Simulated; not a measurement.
The coordinates of a crystal:

```xyz
3
Lattice="3.7603 0.0000 0.0000 -1.8802 3.2565 0.0000 0.0000 0.0000 4.8632" Properties=species:S:1:pos:R:3 pbc="T T T"
Pt    0.0000    0.0000    0.0000
Se    0.0000    2.1710    1.2682
Se    1.8802    1.0855    3.5950
```

Say what kind of structure these coordinates give.

The solid is PtSe₂. The symmetry is that of P-3m1 (No. 164), on a primitive hexagonal lattice. The structure is of the kind named cadmium iodide (CdI₂, 1T) type. Counting shared atoms by their share gives 1 Pt, 2 Se, or 3 atoms. The polyhedra are PtSe6 octahedra; they share edges. Around each Pt lie six Se in a distorted octahedral arrangement at 2.51 Å. Se bonds to three Pt in a trigonal pyramidal arrangement at 2.51 Å. The contacts within bonding distance build PtSe2 layers parallel to (001).

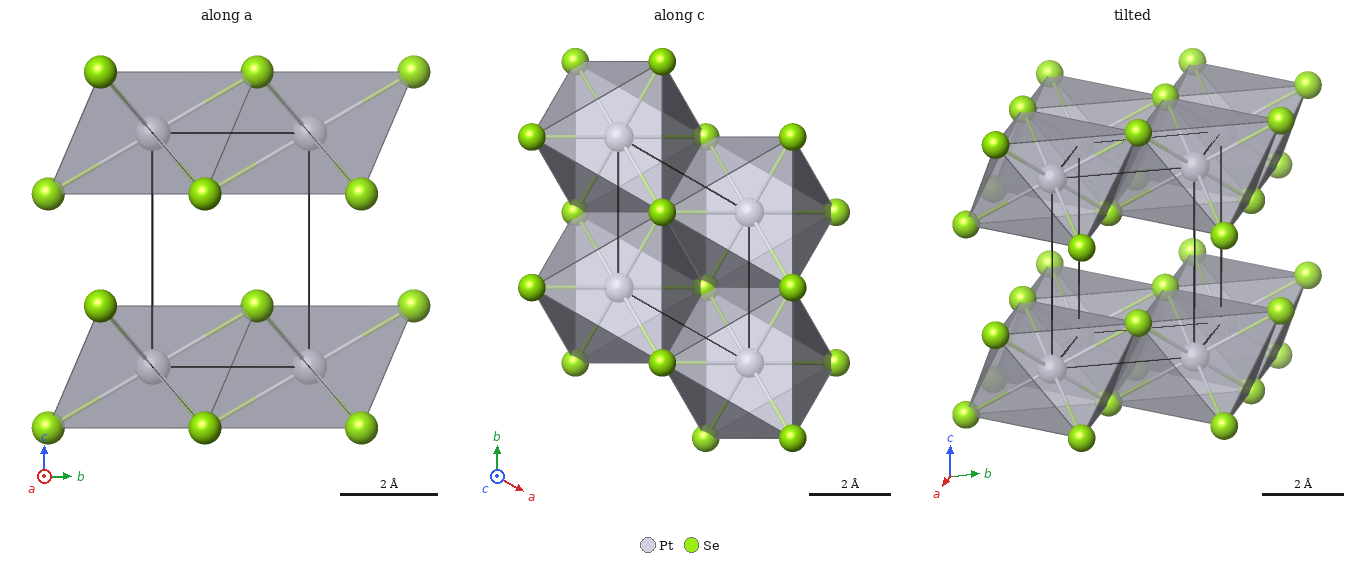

View along the a axis, along the c axis and slightly off an axis, drawn as a polyhedral model. The parallelepiped is the conventional unit cell. Some neighbours outside the box are added.

The cell started as a structure based on an entry of the Crystallography Open Database. Earlier steps of the study may have refined or changed the cell and positions. It was run through an electronic-structure code as a DFT input.

Cost: a run of the PBEsol single point with spin-orbit coupling behind this (3 atoms in its input) took 19 s of wall time on 2 threads of Arm Neoverse V1, with a peak memory of 0.73 GiB. Command: `dft run input.yaml --threads 2 --pin off --max-ram 4096MiB --backend cpu --events-out ev --progress --plain --runs-dir out`. The host was shared, so the time is rough. The program was a development build.
